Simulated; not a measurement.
Start from this file.

```
Al In As
1.0
     4.20315    0.00000    0.00000
     0.00000    4.20315    0.00000
     0.00000    0.00000    5.96090
Al In As
1 1 2
Direct
  0.00000 0.00000 0.00000
  0.50000 0.50000 0.50000
  0.00000 0.50000 0.22822
  0.50000 0.00000 0.77178
```

Q: Summarise the structure in words.

A: The solid is AlInAs$_{2}$. It takes space group P-4m2 (No. 115) on a primitive tetragonal lattice. It has 4 atoms to the cell (1 Al, 1 In, 2 As). The polyhedra are InAs4 tetrahedra; they share corners. About every Al there are four As in a tetrahedral arrangement at 2.50 Å. Each In atom has four As in a tetrahedral arrangement at 2.65 Å around it. Each As atom has two Al and two In in a tetrahedral arrangement (2.50 Å to Al, 2.65 Å to In) around it. The bonds build a three-dimensional framework.

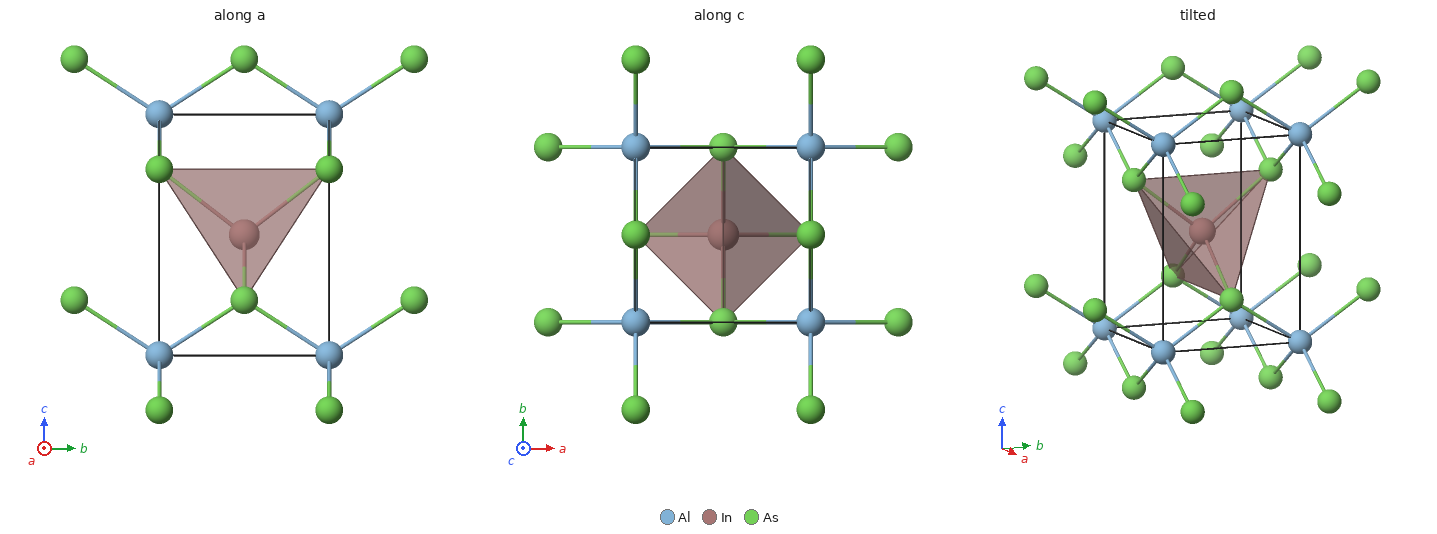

We look at a polyhedral model of the crystal along the a axis, along the c axis and slightly off an axis. Thin lines show the conventional unit cell, with boundary atoms drawn in all their periodic places. Some neighbours outside the box are added.

Provenance: a structure listed in the Materials Project, with elements exchanged, so it need not be a known form of the compound. Earlier steps of the study may have refined or changed the cell and positions. It was the input of a calculation with the program.

The run behind this (8 atoms in its input, 3 SCF iterations) took 56 s of wall time on one thread of Intel Xeon 6975P-C (Granite Rapids), with a peak memory of 0.62 GiB. Command: `dft run input.yaml --threads 1 --pin off --max-ram 2560MiB --backend cpu --events-out ev --progress --plain --runs-dir out`. The host was shared with other jobs. The program was a development build.
